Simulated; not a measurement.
# KCl: what the fields show

The calculation's input:

```
crystal:
  lattice:
    - [7.678392, 0.0, 0.0]
    - [0.0, -7.678392, 0.0]
    - [0.0, 0.0, -7.678392]
  atoms:
    - { symbol: K, position: [0.0170653542, 0.48707861, 0.5047339873] }
    - { symbol: K, position: [0.998933554, 0.4979859462, 0.0010492991] }
    - { symbol: K, position: [0.9878255189, 0.9898551102, 0.4841537577] }
    - { symbol: K, position: [0.0090396072, 0.9880660029, 0.9735092055] }
    - { symbol: K, position: [0.5087391798, 0.5171321131, 0.5049033535] }
    - { symbol: K, position: [0.4971878833, 0.5067911729, 0.0047323571] }
    - { symbol: K, position: [0.4927788698, 0.9914003166, 0.5148049875] }
    - { symbol: K, position: [0.4961607962, 0.0077179536, 0.0164343148] }
    - { symbol: Cl, position: [0.2319889068, 0.2419186903, 0.2372481012] }
    - { symbol: Cl, position: [0.2480594951, 0.2353599356, 0.7480860068] }
    - { symbol: Cl, position: [0.2412248463, 0.7556273116, 0.264378827] }
    - { symbol: Cl, position: [0.2719142369, 0.7466247231, 0.766278467] }
    - { symbol: Cl, position: [0.730977314, 0.2331644603, 0.2465193673] }
    - { symbol: Cl, position: [0.7631589239, 0.296032221, 0.7334197373] }
    - { symbol: Cl, position: [0.7244717875, 0.7568538468, 0.2582723619] }
    - { symbol: Cl, position: [0.7796781226, 0.7498295796, 0.7410311508] }
basis:
  ecutwfc: 420
kpoints:
  mp_grid: { grid: [4, 4, 4] }
hamiltonian:
  xc: pbe
scf:
  occupations: { method: fermi_dirac, width: 0.02 }
output:
  forces: true
  stress: true
  eigenvalues: true
  populations: true
  write_density: true
  write_potential: true
  elf: true
  volumetric_format: npy
```

Run with:

```sh
dft run input.yaml --threads 4 --pin off --max-ram 5120MiB --backend cpu --events-out ev --progress --plain --runs-dir out
```

Below, planes, directions and counts refer to the conventional cell (a = 7.68 Å, b = 7.68 Å, c = 7.68 Å, α = 90.00°, β = 90.00°, γ = 90.00°).

Space group P1; a cell that goes back to a database of computed crystals (as listed there, or changed since), not necessarily the ambient phase; not relaxed (largest force 0.6 eV/Å).

The calculation used an electronic-structure code, DFT PBE, scalar-relativistic, plane waves, PAW.

Core electrons are frozen (PAW), and the valence fields are smoothed inside the atomic spheres.

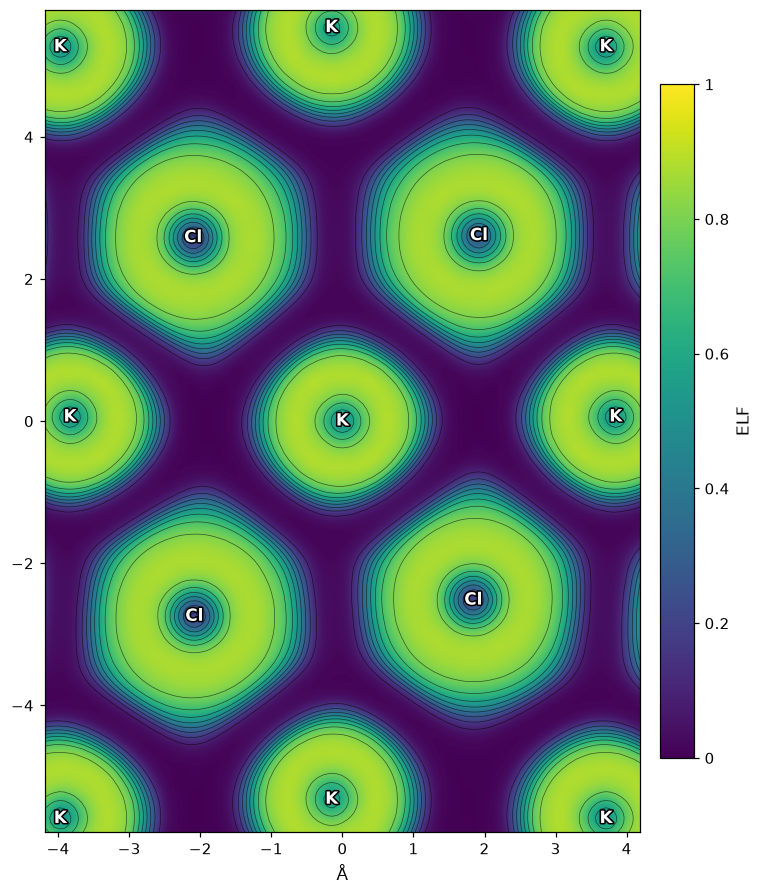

Figure 1. Electron localisation function on the (101̄) plane of the conventional cell.

Q: What does the map show?

A: Atoms in the plane: K and Cl. K–Cl (3.06 Å): the ELF is about 0.10 at the midpoint; a closed-shell, largely ionic contact. K–Cl (3.12 Å): the ELF is about 0.10 at the midpoint (a largely ionic contact). K–Cl (3.22 Å): the ELF is about 0.05 at the midpoint: a largely ionic contact. The features right at K lie inside the PAW spheres, where the map follows smoothed inner orbitals and isn't to be read closely.

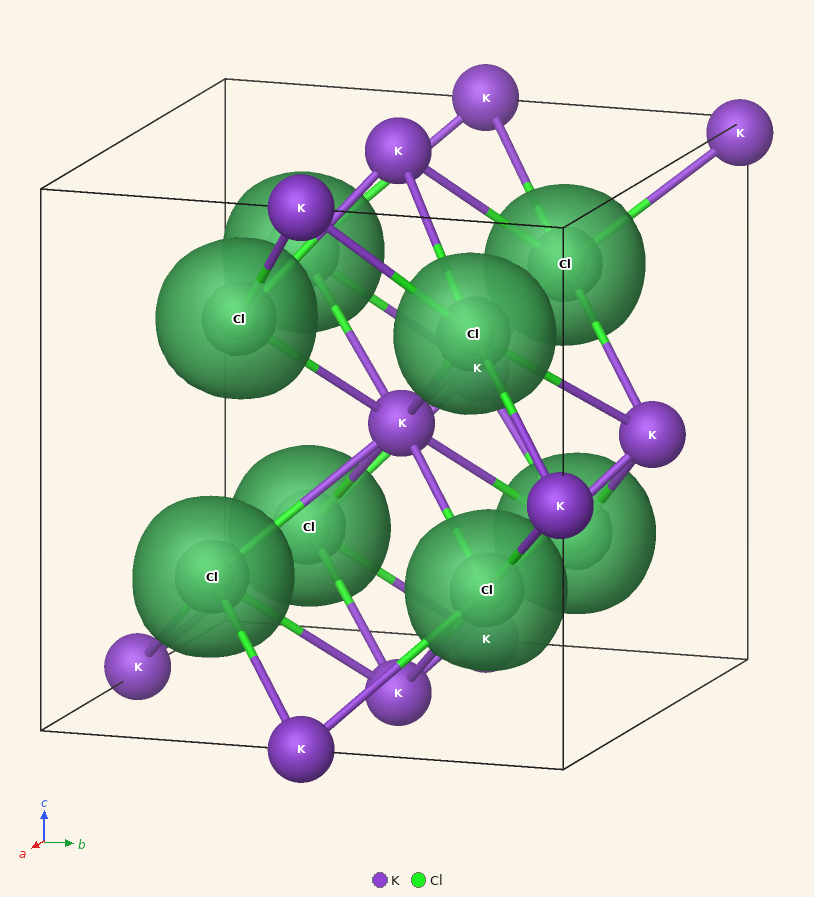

Figure 2. Isosurface of the ELF at 0.8 (green), seen slightly off an axis. Core shells and regions of very low density are left out. Sticks mark near contacts.

Q: Describe the localisation domains.

A: The surface consists of eight regions wrapped around Cl (the valence shell of each), counted in one cell of 16 atoms. Any copies at cell faces, edges or corners count once. Along the contacts the grid gives the following. K–Cl (3.01 Å): the ELF peaks at about 0.90 in the valence shell of Cl, 0.8 Å from its nucleus, and drops to about 0.05 between the two atoms (an ionic contact with no shared pair).

Q: Does the calculation give a band gap?

A: It is gapped, with a Kohn–Sham gap of 4.8 eV on the k-point mesh (the band edges may lie off the mesh, which would make the gap smaller).

The PBE single point behind this (16 atoms in its input) needed 49 s on 4 threads of Arm Neoverse V1. The host was shared, so the time is rough. The program was a development build.
